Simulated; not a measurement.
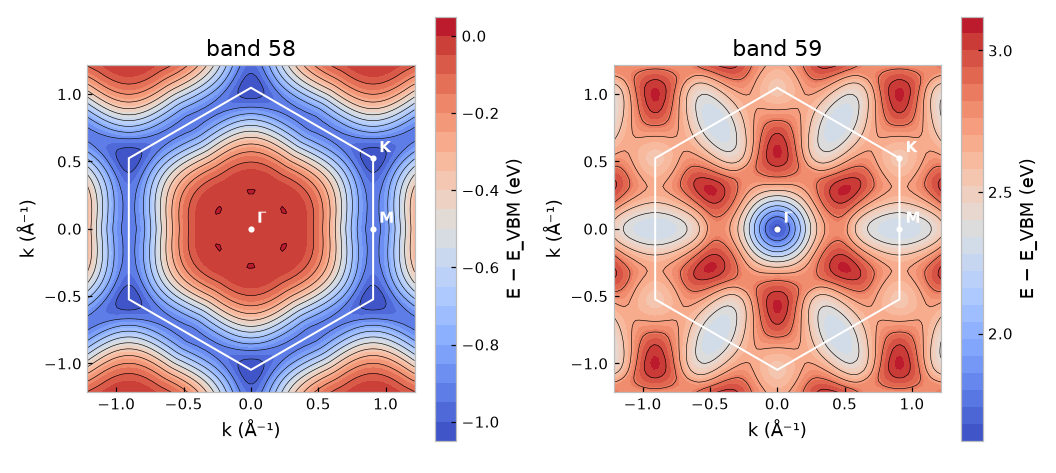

Two bands of a InSe monolayer (space group of the slab cell P-6m2) over the plane of the sheet: the highest mostly filled and the lowest mostly empty one.

Method: DFT PBE, spin-orbit coupling, plane waves, PAW; levels and slopes on a k mesh at the converged density. Non-magnetic. The levels come from a k mesh of 30×30×1 points. The geometry was not relaxed.

**Give both levels and their distance at the named points.**

```json
{"point": "Γ", "lower band (eV)": "−0.05", "upper band (eV)": "1.64", "distance (eV)": "1.69"}
{"point": "K", "lower band (eV)": "−1.05", "upper band (eV)": "2.55", "distance (eV)": "3.60"}
{"point": "M", "lower band (eV)": "−0.93", "upper band (eV)": "2.29", "distance (eV)": "3.22"}
```

**Where are the band edges of the whole zone?**

The valence band has six equivalent maxima on the K–Γ line, nearly flat in one direction, with mass 2.89 mₑ across; the conduction band has one minimum at Γ, mass 0.18 mₑ in all directions. The gap is indirect, 1.64 eV at this level of theory (semilocal functionals give gaps that are too small, and can reorder valleys that lie close). It is nearly direct: the smallest vertical gap, at Γ, is only 1.69 eV, so the kind of gap isn't settled at this level.

Cost: the run behind this (4 atoms in its input) needed 6.6 min of wall time on one thread of Intel Xeon 6975P-C (Granite Rapids), with a peak memory of 1.9 GiB. The command was `dft run input.yaml --threads 1 --pin off --max-ram 3072MiB --backend cpu --events-out ev --progress --plain --runs-dir out`. The host was shared, so the time is rough. The program was a development build.
